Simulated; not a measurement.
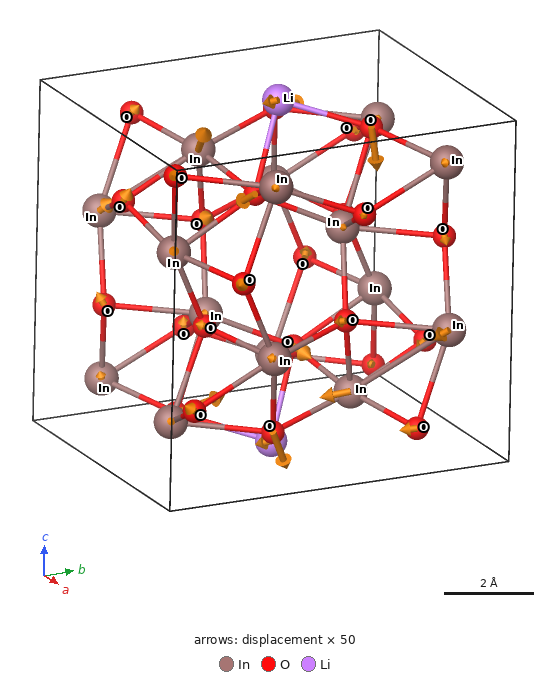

A relaxation of a defect cell of composition LiIn16O24 (cell charge +1). The starting structure is drawn; orange arrows show the displacements, magnified 50 times.

A ball-and-stick model of the cell of the calculation, seen slightly off an axis.

Method: DFT PBE, scalar-relativistic, plane waves, PAW. (plane-wave cutoff 420 eV; k-point mesh 2 × 2 × 2; occupations gaussian; smearing width 0.02 eV; mesh shifted by (0.5, 0.5, 0.5); no spin polarisation; atoms relaxed in a fixed cell; force threshold 0.03 eV/Å; at most 40 steps)

What happened in the run?

An O atom moves most: 0.030 Å along [−1 3 0]. Largest moves by element: O 0.030 Å, In 0.024 Å, Li 0.008 Å. The cell doesn't change. Among the contacts that change: In–O 2.229 → 2.202 Å, In–O 2.319 → 2.345 Å, Li–O 2.238 → 2.212 Å, In–Li 2.450 → 2.424 Å. After 2 geometry steps the energy has fallen by 22.1 meV per cell of the calculation. Largest force component: 0.31 eV/Å at the start, 0.0099 eV/Å at the end. Cost: 62 s on 8 threads of Arm Neoverse V1, on a shared host, peak memory 2.4 GiB.

Limits of the set-up: the periodic images lie only 8.1 Å apart, so the values are limited by the cell's size; the cell is charged, on a uniform background, and energies carry no finite-size correction.
